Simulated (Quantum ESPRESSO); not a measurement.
# A series of single points on TaCuN$_{2}$

System: TaCuN$_{2}$ (R-3m, 4 atoms in the cell).
Method: Kohn-Sham DFT of a periodic cell, PBEsol, GBRV 1.5 PBEsol, no spin polarisation (Quantum ESPRESSO 7.5).

The 7 runs differ only in the geometry, by an even scaling of the cell at fixed fractional positions. The structure derives from an entry of the Crystallography Open Database.

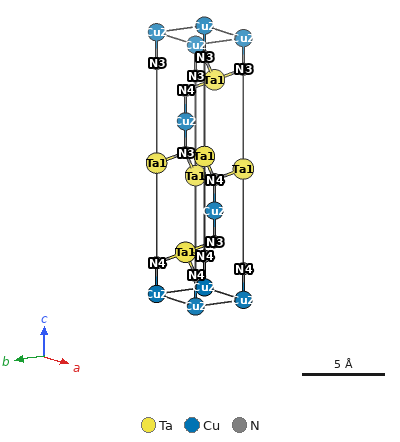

Figure 1. The structure of run 4 (ball-and-stick view of the cell 3 times as large as that of the calculation, set on its symmetry axes, seen at an oblique angle; atoms are numbered from 1 in the order of the input). An atom can appear more than once, as a periodic image.

**Input of run 4**
```
&CONTROL
  calculation = 'scf'
  prefix = 'pwscf'
  outdir = './tmp'
  pseudo_dir = './pseudo'
  tstress = .true.
  disk_io = 'nowf'
/
&SYSTEM
  ibrav = 0
  nat = 4
  ntyp = 3
  ecutwfc = 56
  ecutrho = 448
  nbnd = 30
  occupations = 'smearing'
  smearing = 'fd'
  degauss = 0.00367493
/
&ELECTRONS
  conv_thr = 8d-10
  electron_maxstep = 120
  mixing_beta = 0.5
/
ATOMIC_SPECIES
Ta   180.9479 ta_pbesol_v1.uspp.F.UPF
Cu    63.5460 cu_pbesol_v1.2.uspp.F.UPF
N     14.0070 n_pbesol_v1.2.uspp.F.UPF
CELL_PARAMETERS angstrom
   1.5680000000    0.9052852221    5.8126666667
  -1.5680000000    0.9052852221    5.8126666667
   0.0000000000   -1.8105704442    5.8126666667
ATOMIC_POSITIONS crystal
Ta     0.5000000000    0.5000000000    0.5000000000
Cu     0.0000000000    0.0000000000    0.0000000000
N      0.8810000000    0.8810000000    0.8810000000
N      0.1190000000    0.1190000000    0.1190000000
K_POINTS automatic
10 10 10 0 0 0
```

Command:
```bash
OMP_NUM_THREADS=1 mpirun -n 2 pw.x -nk 2 -in pw.in > pw.out
```

Lattice vectors (Å) and fractional positions of run 4:
```
   1.568000    0.905285    5.812667
  -1.568000    0.905285    5.812667
   0.000000   -1.810570    5.812667
Ta  0.500000  0.500000  0.500000
Cu  0.000000  0.000000  0.000000
N   0.881000  0.881000  0.881000
N   0.119000  0.119000  0.119000
```

Run 3 differs from it as follows:
```diff
-   1.5680000000    0.9052852221    5.8126666667
-  -1.5680000000    0.9052852221    5.8126666667
-   0.0000000000   -1.8105704442    5.8126666667
+   1.5574761930    0.8992092993    5.7736543056
+  -1.5574761930    0.8992092993    5.7736543056
+   0.0000000000   -1.7984185986    5.7736543056
```

**Results, with one run withheld**

```csv
run,volume per atom (Å³),"free energy per atom, from the lowest run given (meV)",pressure (GPa),gap on the mesh (eV)
1,11.634,175.76,37.17,0.94
2,11.881,123.47,30.12,0.95
3,12.129,?,?,?
4,12.377,49.13,17.87,0.95
5,12.624,25.23,12.59,0.96
6,12.872,9.09,7.86,0.96
7,13.119,0.00,3.51,0.96
```

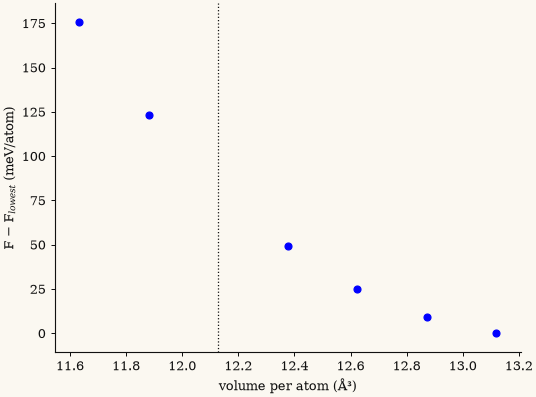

Figure 2. Free energy per atom of the runs given; the dotted line marks run 3.

Fit the runs given and predict run 3.

A cubic polynomial in V^(−2/3) (the Birch–Murnaghan form), fitted to the 6 runs given, misses them by at most 0.06 meV per atom. With x = V^(−2/3) − 0.18667 Å⁻², it reads F = 46.615 + 10958 x + 6.1213e+05 x² + 5.3297e+05 x³ (meV per atom). At run 3 it gives 81.54 meV per atom, and the run itself gives 81.58. The slope of the fit gives a pressure −dF/dV of 23.94 GPa there, and the run prints 23.69 GPa. The two needn't agree exactly: the fit is approximate, and the printed stress carries an error of its own. The fit has no minimum inside this range.

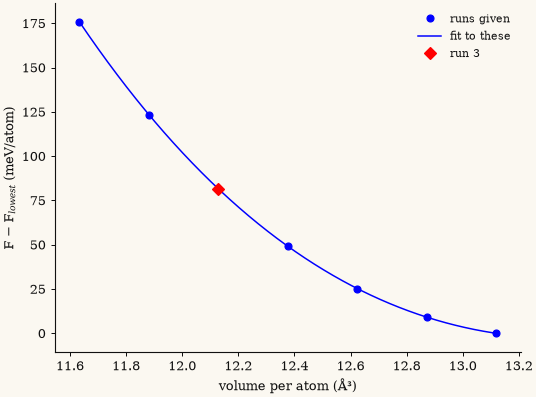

Figure 3. The fit and the withheld run.

**Some lines of the output (run 3)**
```
[...]
     total energy              =    -585.47813951 Ry
     total energy              =    -585.51364010 Ry
     total energy              =    -585.49246651 Ry
     total energy              =    -585.50745465 Ry
     total energy              =    -585.50958053 Ry
     total energy              =    -585.50965796 Ry
     total energy              =    -585.50966254 Ry
     total energy              =    -585.50966329 Ry
     total energy              =    -585.50966330 Ry
     the Fermi energy is    13.3186 ev
!    total energy              =    -585.50966331 Ry
     The total energy is F=E-TS. E is the sum of the following terms:
     Computing stress (Cartesian axis) and pressure
          total   stress  (Ry/bohr**3)                   (kbar)     P=      236.85
```

Notes on the run: negative rho. Spin–orbit coupling is left out, which matters for Ta.

Time and hardware: 7 timed runs behind this (PBEsol single point; inputs of 4 atoms) took 4.1 to 4.8 min of wall time each (median 4.5 min), on 2 MPI ranks of Arm Neoverse V2. The hosts were shared with other jobs.
